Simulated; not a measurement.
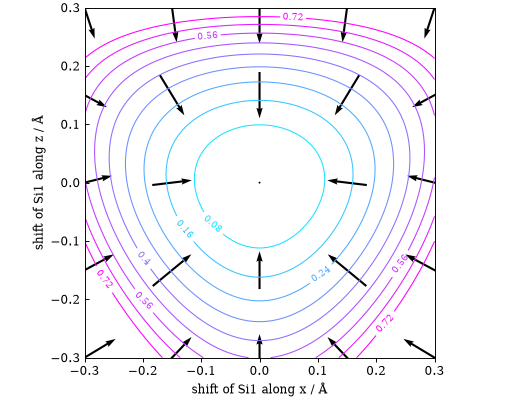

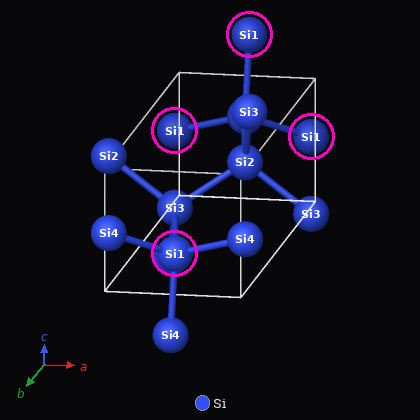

Energy landscape of Si (P6_3/mmc, No. 194; 4 atoms in the cell). 
- Atom Si1 is moved over a plane while all other atoms and the cell stay fixed (its periodic images move with it) (x along [1 0 0], y along [1 2 0], z along [0 0 1] of the conventional cell).
- The first coordinate is: shift of Si1 along x; the second: shift of Si1 along z.
- Grid: 5 × 5 points; 15 points were computed and 10 follow by symmetry.
- Points are written as (first, second).
- Energies are in eV per cell, from the lowest grid point.
- Theory: DFT PBE, scalar-relativistic, plane waves, PAW. Settings: cutoff 420 eV, k-mesh 12×12×6 in the order of the run's cell vectors, gaussian smearing 0.05 eV, no spin polarisation.

The picture shows contour lines labelled in eV (none above 0.72), arrows along the force (downhill), their lengths compressed. Between grid points the surface is interpolated. The second picture is the structure at the lowest point

Question: Summarise what can be read from the map.

Answer: The lowest grid point is at (0.00 Å, 0.00 Å). It is the only kind of minimum in the scanned range. The highest grid point, (−0.30 Å, −0.30 Å), lies 1.28 eV above the lowest. Near the minimum the well is nearly round, with a curvature of about 13 eV/Å².
